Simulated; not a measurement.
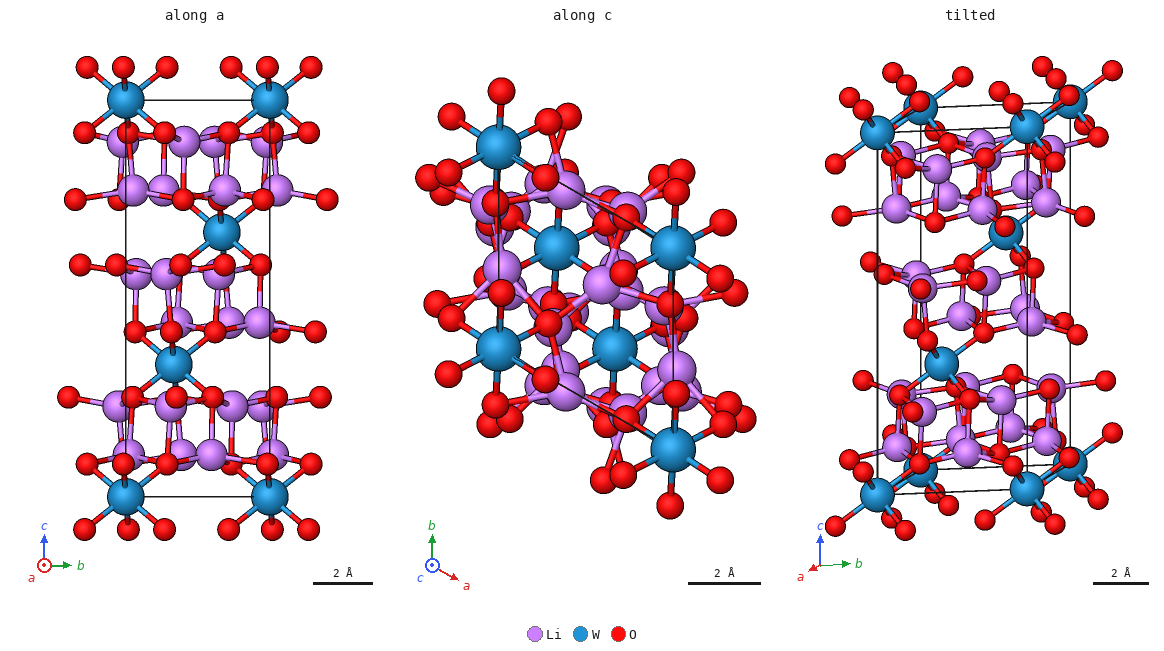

We look at a ball-and-stick model of the crystal along the a axis, along the c axis and slightly off an axis. One conventional unit cell is framed, with atoms on its boundary repeated. A few atoms beyond the faces are included.

Size of the cell: a = 5.677 Å, b = 5.677 Å, c = 13.545 Å, α = 90.00°, β = 90.00°, γ = 120.00°.

The composition is Li6WO6.

### Which of the Bravais lattices applies?

Rhombohedral (trigonal R) lattice; the crystal system is trigonal.

### Give the coordination environment of O.

Four Li and one W (about 1.9 to 2.0 Å to Li, 1.9 Å to W).

### What does the coordination shell of Li look like?

Four O at about 1.9 to 2.0 Å.

### What extended units do the bonds make?

With all bonds counted the structure is a three-dimensional framework. Leaving out the bonds to Li, what remains is separate WO6 groups.

Provenance: a structure listed in the Materials Project. Earlier steps of the study may have refined or changed the cell and positions. The program was used for an electronic-structure calculation on it.

The run behind this (26 atoms in its input) took 3.7 min on one thread of Intel Xeon Platinum 8375C (Ice Lake). Command: `dft run input.yaml --threads 1 --pin off --max-ram 2560MiB --backend cpu --events-out ev --progress --plain --runs-dir out`. The host was shared with other jobs. The program was a development build.
